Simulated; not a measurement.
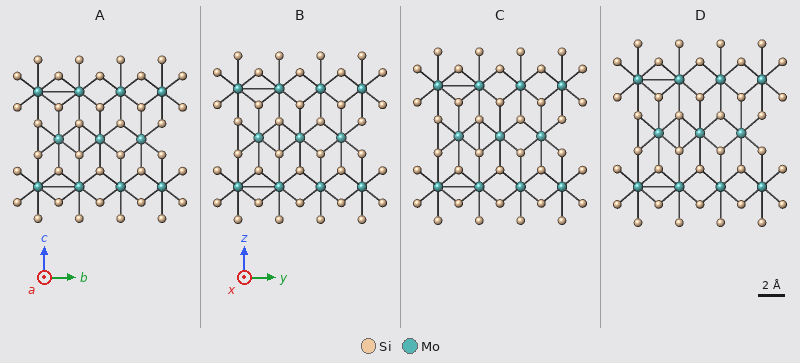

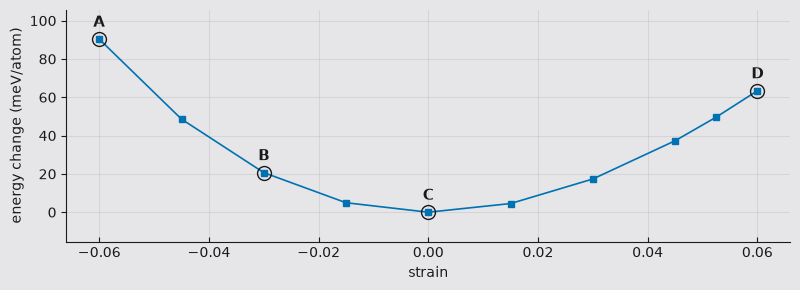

Energy scan for a crystal of Si2Mo (I4/mmm), in which the cell is strained along z alone, with the atoms kept at their fractional coordinates. x, y and z are the Cartesian axes of the input. The lettered frames are marked on the plot. Style: ball-and-stick. Shown: the conventional cell (2 times the calculation's cell), repeated 2 × 3 × 1 with one cell outlined, along the a axis. Lengths and directions refer to the drawn axes.

Level of theory: DFT PBE, scalar-relativistic, plane waves, PAW. Set-up: plane-wave cutoff 420 eV; k-point mesh 20 × 20 × 20; occupations gaussian; smearing width 0.15 eV; no spin polarisation. Energies (free energies at the smearing named) are counted from the relaxed crystal.

Q: Describe the profile.

A: The lowest computed point lies at the strain 0.00 (0.0 meV/atom). The end points stand at 90.3 meV/atom (−0.06) and 63.4 meV/atom (0.06). The curvature at zero strain, (1/V) d²E/dε², is about 500 GPa; it is C₃₃ with clamped ions. The distortion keeps the space group I4/mmm. At the strain −0.06 the cell of the drawing goes c 7.873 → 7.401 Å.

Cost: 10 of the runs behind this (PBE single point; inputs of 3 atoms) took 16 to 26 s of wall time each (median 18 s), on one thread of Arm Neoverse V2. Launch command: `dft run input.yaml --threads 1 --pin off --max-ram 2560MiB --backend cpu --events-out ev --progress --plain --runs-dir out`. The hosts were shared with other jobs. The program was a development build.
